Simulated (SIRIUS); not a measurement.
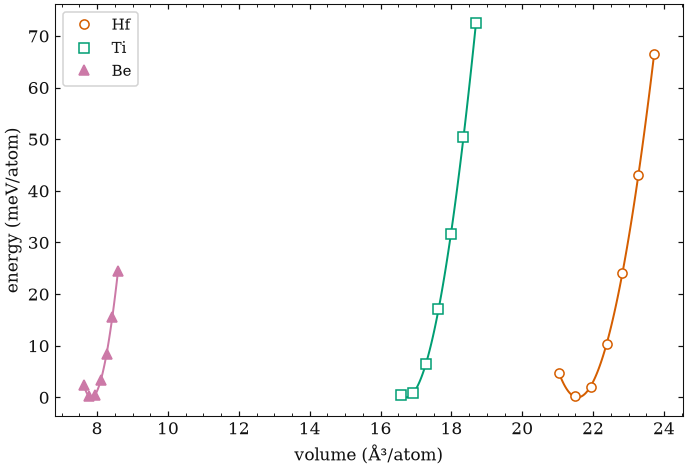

The figure shows the energy against volume, with one curve for each element, for Be, Hf and Ti (all in space group P6_3/mmc (No. 194)).

Calculation (SIRIUS 7.12.0): all-electron LAPW DFT, no spin polarisation; energies at scaled volumes of the given cell, shape and fractions fixed, counted from the fit's minimum, third-order Birch-Murnaghan fit. Level: PBEsol.

```csv
setting,value
occupations,Fermi–Dirac
smearing width,0.05 eV
potentials,all electron FP LAPW
```

Settings that differ: Hf: k mesh 10×10×5; Ti: k mesh 10×10×6; Be: k mesh 13×13×8.

### Order the curves by fitted equilibrium volume, smallest first.

Be 7.838, Ti 16.729, Hf 21.564 Å³/atom.

### Order the curves by fitted bulk modulus, smallest first.

Hf 113.1, Ti 120.7, Be 124.1 GPa.

Note: the atomic fractions, and in a volume scan the shape, are frozen while scaling, which makes layered, chain and framework solids too stiff.

The computed values:

Hf:
```json
{"volume (Å³/atom)": "21.04", "energy (meV/atom)": "4.65"}
{"volume (Å³/atom)": "21.49", "energy (meV/atom)": "0.22"}
{"volume (Å³/atom)": "21.93", "energy (meV/atom)": "2.10"}
{"volume (Å³/atom)": "22.38", "energy (meV/atom)": "10.31"}
{"volume (Å³/atom)": "22.83", "energy (meV/atom)": "24.13"}
{"volume (Å³/atom)": "23.28", "energy (meV/atom)": "43.06"}
{"volume (Å³/atom)": "23.72", "energy (meV/atom)": "66.52"}
```

Ti:
```json
{"volume (Å³/atom)": "16.58", "energy (meV/atom)": "0.52"}
{"volume (Å³/atom)": "16.93", "energy (meV/atom)": "0.91"}
{"volume (Å³/atom)": "17.28", "energy (meV/atom)": "6.54"}
{"volume (Å³/atom)": "17.64", "energy (meV/atom)": "17.02"}
{"volume (Å³/atom)": "17.99", "energy (meV/atom)": "31.71"}
{"volume (Å³/atom)": "18.34", "energy (meV/atom)": "50.39"}
{"volume (Å³/atom)": "18.69", "energy (meV/atom)": "72.51"}
```

Be:
```json
{"volume (Å³/atom)": "7.6192", "energy (meV/atom)": "2.47"}
{"volume (Å³/atom)": "7.7813", "energy (meV/atom)": "0.17"}
{"volume (Å³/atom)": "7.9434", "energy (meV/atom)": "0.53"}
{"volume (Å³/atom)": "8.1055", "energy (meV/atom)": "3.36"}
{"volume (Å³/atom)": "8.2676", "energy (meV/atom)": "8.43"}
{"volume (Å³/atom)": "8.4297", "energy (meV/atom)": "15.56"}
{"volume (Å³/atom)": "8.5918", "energy (meV/atom)": "24.56"}
```

Time and hardware: 3 timed runs behind this (PBEsol equation of state; inputs of 2 atoms) took 2 to 16 min of wall time each, on one thread of Arm Neoverse V1 or Intel Xeon at 2.5 GHz (Skylake/Cascade Lake). The hosts were shared with other jobs, which can slow a run.
